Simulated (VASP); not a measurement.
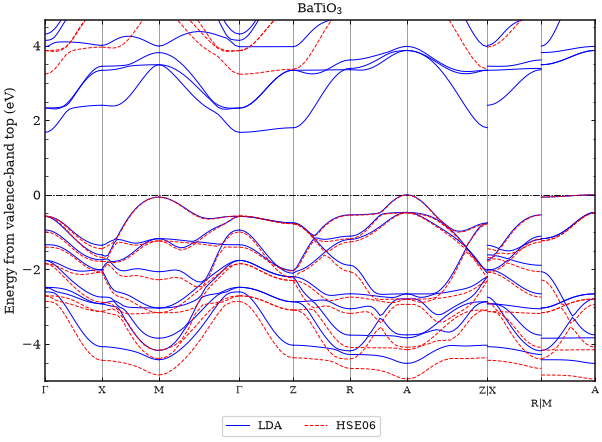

Band structures of BaTiO3, space group P4mm (No. 99), 5 atoms in the cell (a = 3.997 Å, c = 4.219 Å (tetragonal axes)), by two methods on the same cell. Each is counted from its own valence-band top.

Q: How do the methods compare?

A: LDA gives a gap of 1.68 eV along the path and HSE06 gives a gap of 3.23 eV along the path.

Settings. LDA: VASP PAW LDA potentials, release 64 (Ba_sv, Ti_sv, O), no spin polarisation, no spin-orbit coupling, 8×8×8 k mesh, 450 eV cutoff, Gaussian smearing of 0.02 eV (VASP 6.6.1). HSE06: VASP PAW PBE potentials, release 64 (Ba_sv, Ti_sv, O), no spin polarisation, no spin-orbit coupling, 6×6×6 k mesh, 450 eV cutoff, Gaussian smearing of 0.02 eV (VASP 6.6.1).

The cell was derived from a database entry in an earlier step, so it needn't be the measured one. HSE06: the PAW data sets were made with another functional. LDA, GGA and most meta-GGA functionals understate gaps.

Wall times with 5 atoms in the input: LDA band structure, 48 s; HSE06 band structure, 2 h. They ran on 4 MPI ranks of Intel Xeon Platinum 8488C (Sapphire Rapids). Launch command: `mpirun -np 4 vasp_std > vasp.out`. This isn't a like-for-like benchmark. The hosts were shared with other jobs, which can slow a run.
